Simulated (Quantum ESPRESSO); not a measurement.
## AlNi3: single-point calculation (part 1 of 3)

System: AlNi3 (Pm-3m, 4 atoms in the cell).
Method: Kohn-Sham DFT of a periodic cell, PBEsol, GBRV 1.5 PBEsol, spin-polarised (Quantum ESPRESSO 7.5).

The structure derives from a Materials Project entry. The volume is scaled by 1.04.

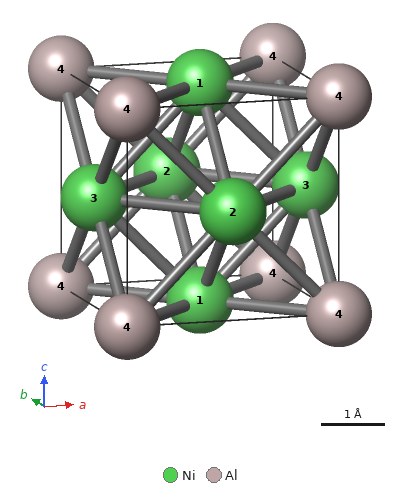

Figure 1. The structure as given in the input (ball-and-stick view of the cell of the calculation, seen slightly off an axis; atoms are numbered from 1 in the order of the input). An atom can appear more than once, as a periodic image. Near neighbours in the periodic cell (some may lie outside the picture): Ni has 4 Al at 2.52 Å and 8 Ni at 2.52 Å; Al has 12 Ni at 2.52 Å.

Summary

- outcome: converged
- space group (tolerance 0.01 Å): Pm-3m (221)
- electrons treated: 57
- free energy: −14096.1993 eV
- Fermi energy: 15.297 eV
- gap on the k-point mesh: none (metallic)
- net moment of the cell: 0.71 μB
- integrated absolute moment: 0.87 μB
- pressure: −7.89 GPa
- hardware: 2 threads of Intel Xeon (Granite Rapids), 16 GiB of memory available, shared host
- wall time: 36 s (CPU time 72 s)
- peak memory: 0.36 GiB

Notes

The cell is under a tension of 7.9 GPa at this level, so it is not at its volume of zero pressure.

Input
```
&CONTROL
  calculation = 'scf'
  prefix = 'pwscf'
  outdir = './tmp'
  pseudo_dir = './pseudo'
  tstress = .true.
  disk_io = 'nowf'
/
&SYSTEM
  ibrav = 0
  nat = 4
  ntyp = 2
  ecutwfc = 45
  ecutrho = 360
  nbnd = 42
  occupations = 'smearing'
  smearing = 'fd'
  degauss = 0.00367493
  nspin = 2
  starting_magnetization(1) = 0.0556
  starting_magnetization(2) = 0
/
&ELECTRONS
  conv_thr = 8d-10
  electron_maxstep = 120
  mixing_beta = 0.3
/
ATOMIC_SPECIES
Ni    58.6934 ni_pbesol_v1.4.uspp.F.UPF
Al    26.9815 al_pbesol_v1.uspp.F.UPF
CELL_PARAMETERS angstrom
   3.5694160265    0.0000000000    0.0000000000
   0.0000000000    3.5694160265    0.0000000000
   0.0000000000    0.0000000000    3.5694160265
ATOMIC_POSITIONS crystal
Ni     0.5000000000    0.5000000000    0.0000000000
Ni     0.5000000000    0.0000000000    0.5000000000
Ni     0.0000000000    0.5000000000    0.5000000000
Al     0.0000000000    0.0000000000    0.0000000000
K_POINTS automatic
8 8 8 0 0 0
```

Launched with:
```bash
OMP_NUM_THREADS=1 mpirun -n 2 pw.x -nk 2 -in pw.in > pw.out
```

Output
```
This program is part of the open-source Quantum ESPRESSO suite
     for quantum simulation of materials; please cite
         "P. Giannozzi et al., J. Phys.:Condens. Matter 21 395502 (2009);
         "P. Giannozzi et al., J. Phys.:Condens. Matter 29 465901 (2017);
         "P. Giannozzi et al., J. Chem. Phys. 152 154105 (2020);
          URL
     in publications or presentations arising from this work. More details at

     Message from routine setup:
     using ibrav=0 with symmetry is DISCOURAGED, use correct ibrav instead

     K-points division:     npool     =       2
     Subspace diagonalization in iterative solution of the eigenvalue problem:
     a serial algorithm will be used

     G-vector sticks info
     --------------------
     sticks:   dense  smooth     PW     G-vecs:    dense   smooth      PW
     Sum        1305     657    213                35513    12533    2205

     Using Slab Decomposition

     bravais-lattice index     =            0
     lattice parameter (alat)  =       6.7452  a.u.
     unit-cell volume          =     306.8938 (a.u.)^3
     number of atoms/cell      =            4
     number of atomic types    =            2
     number of electrons       =        57.00
     number of Kohn-Sham states=           42
     kinetic-energy cutoff     =      45.0000  Ry
     charge density cutoff     =     360.0000  Ry
     scf convergence threshold =      8.0E-10
     mixing beta               =       0.3000
     number of iterations used =            8  plain     mixing
     Exchange-correlation= SLA  PW   PSX  PSC
                           (   1   4  10   8   0   0   0)

     celldm(1)=   6.745219  celldm(2)=   0.000000  celldm(3)=   0.000000
     celldm(4)=   0.000000  celldm(5)=   0.000000  celldm(6)=   0.000000

     crystal axes: (cart. coord. in units of alat)
               a(1) = (   1.000000   0.000000   0.000000 )
               a(2) = (   0.000000   1.000000   0.000000 )
               a(3) = (   0.000000   0.000000   1.000000 )

     reciprocal axes: (cart. coord. in units 2 pi/alat)
               b(1) = (  1.000000  0.000000  0.000000 )
               b(2) = (  0.000000  1.000000  0.000000 )
               b(3) = (  0.000000  0.000000  1.000000 )

     PseudoPot. # 1 for Ni read from file:
     ni_pbesol_v1.4.uspp.F.UPF
     Pseudo is Ultrasoft + core correction, Zval = 18.0
     Generated by new atomic code, or converted to UPF format
     Using radial grid of  865 points,  6 beta functions with:
                l(1) =   0
                l(2) =   0
                l(3) =   1
                l(4) =   1
                l(5) =   2
                l(6) =   2
     Q(r) pseudized with 10 coefficients,  rinner =    0.980   0.980   0.980
                                                       0.980   0.980

     PseudoPot. # 2 for Al read from file:
     al_pbesol_v1.uspp.F.UPF
     Pseudo is Ultrasoft + core correction, Zval =  3.0
     Generated by new atomic code, or converted to UPF format
     Using radial grid of  893 points,  3 beta functions with:
                l(1) =   0
                l(2) =   1
                l(3) =   2
     Q(r) pseudized with  8 coefficients,  rinner =    0.900   0.900   0.900
                                                       0.900   0.900

     atomic species   valence    mass     pseudopotential
     Ni               18.00    58.69340     Ni( 1.00)
     Al                3.00    26.98150     Al( 1.00)

     Starting magnetic structure
     atomic species   magnetization
     Ni              0.056
     Al              0.000

     48 Sym. Ops., with inversion, found

   Cartesian axes

     site n.     atom                  positions (alat units)
         1        Ni     tau(   1) = (   0.5000000   0.5000000   0.0000000  )
         2        Ni     tau(   2) = (   0.5000000   0.0000000   0.5000000  )
         3        Ni     tau(   3) = (   0.0000000   0.5000000   0.5000000  )
         4        Al     tau(   4) = (   0.0000000   0.0000000   0.0000000  )

     number of k points=    35  Fermi-Dirac smearing, width (Ry)=  0.0037
                       cart. coord. in units 2pi/alat
        k(    1) = (   0.0000000   0.0000000   0.0000000), wk =   0.0019531
        k(    2) = (   0.0000000   0.0000000   0.1250000), wk =   0.0117188
        k(    3) = (   0.0000000   0.0000000   0.2500000), wk =   0.0117188
        k(    4) = (   0.0000000   0.0000000   0.3750000), wk =   0.0117188
        k(    5) = (   0.0000000   0.0000000  -0.5000000), wk =   0.0058594
        k(    6) = (   0.0000000   0.1250000   0.1250000), wk =   0.0234375
        k(    7) = (   0.0000000   0.1250000   0.2500000), wk =   0.0468750
        k(    8) = (   0.0000000   0.1250000   0.3750000), wk =   0.0468750
        k(    9) = (   0.0000000   0.1250000  -0.5000000), wk =   0.0234375
        k(   10) = (   0.0000000   0.2500000   0.2500000), wk =   0.0234375
        k(   11) = (   0.0000000   0.2500000   0.3750000), wk =   0.0468750
        k(   12) = (   0.0000000   0.2500000  -0.5000000), wk =   0.0234375
        k(   13) = (   0.0000000   0.3750000   0.3750000), wk =   0.0234375
        k(   14) = (   0.0000000   0.3750000  -0.5000000), wk =   0.0234375
        k(   15) = (   0.0000000  -0.5000000  -0.5000000), wk =   0.0058594
        k(   16) = (   0.1250000   0.1250000   0.1250000), wk =   0.0156250
        k(   17) = (   0.1250000   0.1250000   0.2500000), wk =   0.0468750
        k(   18) = (   0.1250000   0.1250000   0.3750000), wk =   0.0468750
        k(   19) = (   0.1250000   0.1250000  -0.5000000), wk =   0.0234375
        k(   20) = (   0.1250000   0.2500000   0.2500000), wk =   0.0468750
        k(   21) = (   0.1250000   0.2500000   0.3750000), wk =   0.0937500
        k(   22) = (   0.1250000   0.2500000  -0.5000000), wk =   0.0468750
        k(   23) = (   0.1250000   0.3750000   0.3750000), wk =   0.0468750
        k(   24) = (   0.1250000   0.3750000  -0.5000000), wk =   0.0468750
        k(   25) = (   0.1250000  -0.5000000  -0.5000000), wk =   0.0117188
        k(   26) = (   0.2500000   0.2500000   0.2500000), wk =   0.0156250
        k(   27) = (   0.2500000   0.2500000   0.3750000), wk =   0.0468750
        k(   28) = (   0.2500000   0.2500000  -0.5000000), wk =   0.0234375
        k(   29) = (   0.2500000   0.3750000   0.3750000), wk =   0.0468750
        k(   30) = (   0.2500000   0.3750000  -0.5000000), wk =   0.0468750
        k(   31) = (   0.2500000  -0.5000000  -0.5000000), wk =   0.0117188
        k(   32) = (   0.3750000   0.3750000   0.3750000), wk =   0.0156250
        k(   33) = (   0.3750000   0.3750000  -0.5000000), wk =   0.0234375
        k(   34) = (   0.3750000  -0.5000000  -0.5000000), wk =   0.0117188
        k(   35) = (  -0.5000000  -0.5000000  -0.5000000), wk =   0.0019531

     Dense  grid:    35513 G-vectors     FFT dimensions: (  45,  45,  45)

     Smooth grid:    12533 G-vectors     FFT dimensions: (  30,  30,  30)

     Check: negative core charge=   -0.000005
     Generating pointlists ...
     new r_m :   0.2917 (alat units)  1.9675 (a.u.) for type    1
     new r_m :   0.2917 (alat units)  1.9675 (a.u.) for type    2

     Initial potential from superposition of free atoms

     starting charge      50.9976, renormalised to      57.0000
     Starting wfcs are   43 randomized atomic wfcs

     Self-consistent Calculation

     iteration #  1     ecut=    45.00 Ry     beta= 0.30
     Davidson diagonalization with overlap
     ethr =  1.00E-02,  avg # of iterations =  6.2

     total energy              =    -998.94281771 Ry
     estimated scf accuracy    <     142.21702436 Ry

     total magnetization       =     0.39 Bohr mag/cell
     absolute magnetization    =     0.41 Bohr mag/cell

     iteration #  2     ecut=    45.00 Ry     beta= 0.30
     Davidson diagonalization with overlap
     ethr =  1.00E-02,  avg # of iterations =  3.0

     total energy              =   -1034.15403468 Ry
     estimated scf accuracy    <      24.20628452 Ry

     total magnetization       =     0.06 Bohr mag/cell
     absolute magnetization    =     0.16 Bohr mag/cell

     iteration #  3     ecut=    45.00 Ry     beta= 0.30
     Davidson diagonalization with overlap
     ethr =  1.00E-02,  avg # of iterations =  2.0

     total energy              =   -1036.37385823 Ry
     estimated scf accuracy    <       1.39246950 Ry

     total magnetization       =     0.51 Bohr mag/cell
     absolute magnetization    =     0.69 Bohr mag/cell

     iteration #  4     ecut=    45.00 Ry     beta= 0.30
     Davidson diagonalization with overlap
     ethr =  2.44E-03,  avg # of iterations =  1.1

     total energy              =   -1036.13167555 Ry
     estimated scf accuracy    <       0.92998982 Ry

     total magnetization       =     0.63 Bohr mag/cell
     absolute magnetization    =     0.81 Bohr mag/cell

     iteration #  5     ecut=    45.00 Ry     beta= 0.30
     Davidson diagonalization with overlap
     ethr =  1.63E-03,  avg # of iterations =  2.1

     total energy              =   -1035.83127759 Ry
     estimated scf accuracy    <       1.64339311 Ry

     total magnetization       =     0.28 Bohr mag/cell
     absolute magnetization    =     0.51 Bohr mag/cell

     iteration #  6     ecut=    45.00 Ry     beta= 0.30
     Davidson diagonalization with overlap
     ethr =  1.63E-03,  avg # of iterations =  2.0

     total energy              =   -1036.05617142 Ry
     estimated scf accuracy    <       0.01326384 Ry

     total magnetization       =     0.85 Bohr mag/cell
     absolute magnetization    =     1.06 Bohr mag/cell

     iteration #  7     ecut=    45.00 Ry     beta= 0.30
     Davidson diagonalization with overlap
     ethr =  2.33E-05,  avg # of iterations =  4.3

     total energy              =   -1036.03815506 Ry
     estimated scf accuracy    <       0.06802979 Ry

     total magnetization       =     0.82 Bohr mag/cell
     absolute magnetization    =     1.04 Bohr mag/cell

     iteration #  8     ecut=    45.00 Ry     beta= 0.30
     Davidson diagonalization with overlap
     ethr =  2.33E-05,  avg # of iterations =  2.0

     total energy              =   -1036.05167818 Ry
     estimated scf accuracy    <       0.01030295 Ry

     total magnetization       =     0.71 Bohr mag/cell
     absolute magnetization    =     0.90 Bohr mag/cell

     iteration #  9     ecut=    45.00 Ry     beta= 0.30
     Davidson diagonalization with overlap
     ethr =  1.81E-05,  avg # of iterations =  1.0

     total energy              =   -1036.05104770 Ry
     estimated scf accuracy    <       0.00311823 Ry

     total magnetization       =     0.73 Bohr mag/cell
     absolute magnetization    =     0.92 Bohr mag/cell

     iteration # 10     ecut=    45.00 Ry     beta= 0.30
     Davidson diagonalization with overlap
     ethr =  5.47E-06,  avg # of iterations =  1.9

     total energy              =   -1036.05149174 Ry
     estimated scf accuracy    <       0.00009659 Ry

     total magnetization       =     0.73 Bohr mag/cell
     absolute magnetization    =     0.91 Bohr mag/cell

     iteration # 11     ecut=    45.00 Ry     beta= 0.30
     Davidson diagonalization with overlap
     ethr =  1.69E-07,  avg # of iterations =  2.1

     total energy              =   -1036.05150727 Ry
     estimated scf accuracy    <       0.00023385 Ry

     total magnetization       =     0.72 Bohr mag/cell
     absolute magnetization    =     0.90 Bohr mag/cell

     iteration # 12     ecut=    45.00 Ry     beta= 0.30
     Davidson diagonalization with overlap
     ethr =  1.69E-07,  avg # of iterations =  1.9

     total energy              =   -1036.05153955 Ry
     estimated scf accuracy    <       0.00000356 Ry

     total magnetization       =     0.72 Bohr mag/cell
     absolute magnetization    =     0.90 Bohr mag/cell

     iteration # 13     ecut=    45.00 Ry     beta= 0.30
     Davidson diagonalization with overlap
     ethr =  6.25E-09,  avg # of iterations =  2.0

     total energy              =   -1036.05154050 Ry
     estimated scf accuracy    <       0.00000182 Ry

     total magnetization       =     0.72 Bohr mag/cell
     absolute magnetization    =     0.89 Bohr mag/cell

     iteration # 14     ecut=    45.00 Ry     beta= 0.30
     Davidson diagonalization with overlap
     ethr =  3.19E-09,  avg # of iterations =  1.5

     total energy              =   -1036.05154090 Ry
     estimated scf accuracy    <       0.00000030 Ry

     total magnetization       =     0.71 Bohr mag/cell
     absolute magnetization    =     0.88 Bohr mag/cell

     iteration # 15     ecut=    45.00 Ry     beta= 0.30
     Davidson diagonalization with overlap
     ethr =  5.33E-10,  avg # of iterations =  2.1

     total energy              =   -1036.05154134 Ry
     estimated scf accuracy    <       0.00000002 Ry

     total magnetization       =     0.71 Bohr mag/cell
     absolute magnetization    =     0.87 Bohr mag/cell

     iteration # 16     ecut=    45.00 Ry     beta= 0.30
     Davidson diagonalization with overlap
     ethr =  2.70E-11,  avg # of iterations =  2.1

     total energy              =   -1036.05154135 Ry
     estimated scf accuracy    <          1.4E-09 Ry

     total magnetization       =     0.71 Bohr mag/cell
     absolute magnetization    =     0.87 Bohr mag/cell

     iteration # 17     ecut=    45.00 Ry     beta= 0.30
     Davidson diagonalization with overlap
     ethr =  2.39E-12,  avg # of iterations =  1.9

     Magnetic moment per site  (integrated on atomic sphere of radius R)
     atom   1 (R=0.292)  charge= 16.8264  magn=  0.2606
     atom   2 (R=0.292)  charge= 16.8264  magn=  0.2606
     atom   3 (R=0.292)  charge= 16.8264  magn=  0.2606
     atom   4 (R=0.292)  charge=  1.2990  magn= -0.0163

     End of self-consistent calculation

 ------ SPIN UP ------------

          k = 0.0000 0.0000 0.0000 (  1551 PWs)   bands (ev):

   -87.5515 -87.5232 -87.5232 -48.1433 -48.1433 -48.1433 -48.0749 -48.0749
   -48.0749 -48.0109 -48.0109 -48.0109   5.3024  10.9717  11.6679  11.6679
    12.0275  12.0275  12.0275  13.9264  13.9264  13.9264  14.7216  14.7216
    15.0403  15.2417  15.2417  15.2417  16.1038  16.1038  16.1038  21.7723
    21.7723  22.4014  27.2992  27.2992  27.2992  29.0512  29.0512  29.0512
    30.0842  30.0842

          k = 0.0000 0.0000 0.1250 (  1559 PWs)   bands (ev):

   -87.5505 -87.5242 -87.5232 -48.1405 -48.1405 -48.1388 -48.0757 -48.0757
   -48.0751 -48.0158 -48.0129 -48.0129   5.4928  11.0200  11.5497  11.7865
    12.0572  12.0572  12.0710  13.8202  13.8202  13.8787  14.6073  14.7231
    14.8684  14.8684  14.9718  15.2419  15.4092  16.7240  16.7240  21.7646
    22.1329  23.2316  26.4067  26.4067  26.7643  28.2644  28.4394  28.4394
    30.0820  32.0460

          k = 0.0000 0.0000 0.2500 (  1554 PWs)   bands (ev):

   -87.5479 -87.5268 -87.5232 -48.1330 -48.1330 -48.1261 -48.0781 -48.0781
   -48.0755 -48.0295 -48.0180 -48.0180   6.0542  10.7203  11.4566  12.1109
    12.1370  12.1370  12.1871  13.5708  13.5708  13.7526  14.1224  14.4539
    14.4539  14.6131  14.6867  14.8101  15.2423  17.8437  17.8437  21.7430
    22.3420  24.4447  24.4447  25.0622  26.2568  26.8970  29.0665  29.0665
    30.0763  34.2841

          k = 0.0000 0.0000 0.3750 (  1546 PWs)   bands (ev):
```
